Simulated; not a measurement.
Here is a crystal structure:

```
B N
1.0
     2.55394    0.00000    0.00000
    -1.27697    2.21178    0.00000
     0.00000    0.00000    4.22685
B N
1 2
Direct
  0.66667 0.33333 0.99972
  0.66667 0.33333 0.62528
  0.33333 0.66667 0.12528
```

Work out the structure from the coordinates.

Answer. Its composition is BN2. It takes space group P3m1 (No. 156) on a primitive hexagonal lattice. Atoms per cell: 3 (1 B, 2 N). The coordination shell of B holds four N in a tetrahedral arrangement at 1.57 to 1.58 Å. N takes two kinds of site: 1c with one B at 1.58 Å; 1b with three B in a trigonal pyramidal arrangement at 1.57 Å. The contacts within bonding distance build BN2 layers parallel to (001).

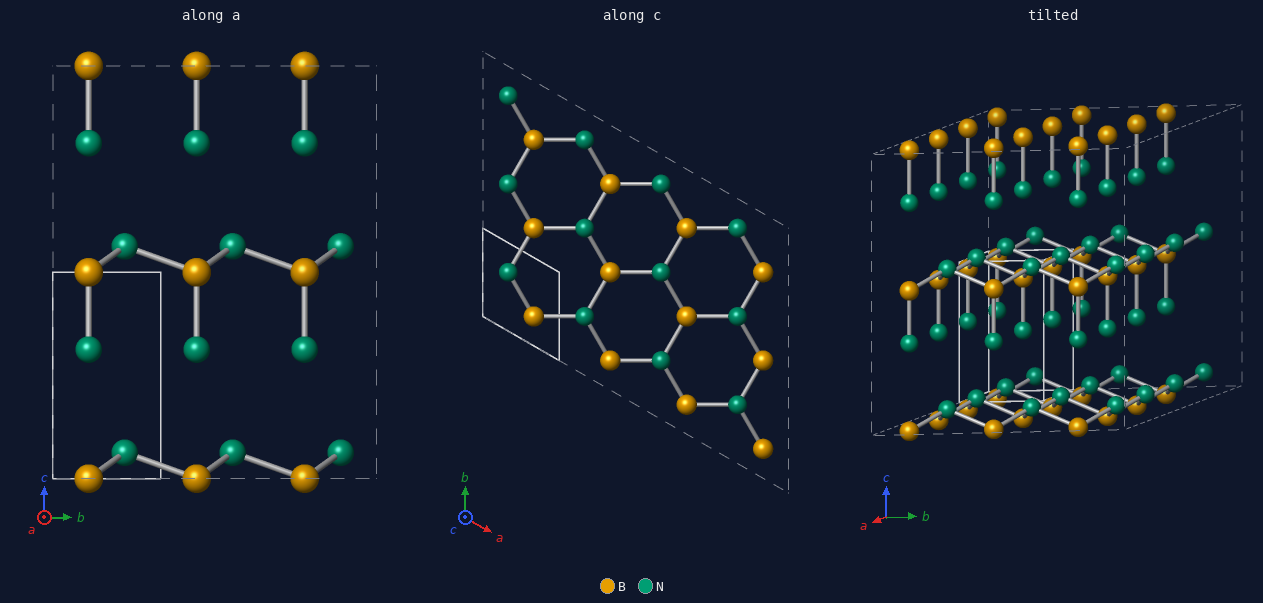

Structure drawing (ball-and-stick), viewed along the a axis, along the c axis and slightly off an axis. One conventional unit cell is drawn solid; the view covers 4×3×2 cells. Colours: boron orange, nitrogen teal.

It goes back to a structure listed in the Materials Project. Earlier steps of the study may have refined or changed the cell and positions. It was run through an electronic-structure code as a DFT input.

At this level of theory the cell isn't at rest (stretched, at -12 GPa and forces up to 3.9 eV/Å), so its distances can differ from those at equilibrium, the more so the softer the solid.

The PBE single point behind this (3 atoms in its input) took 2.8 s (wall time) on one thread (processor not recorded). Command: `dft run input.yaml --threads 1 --pin off --max-ram 1331MiB --backend cpu --events-out ev --progress --plain --runs-dir out`. The program was a development build.
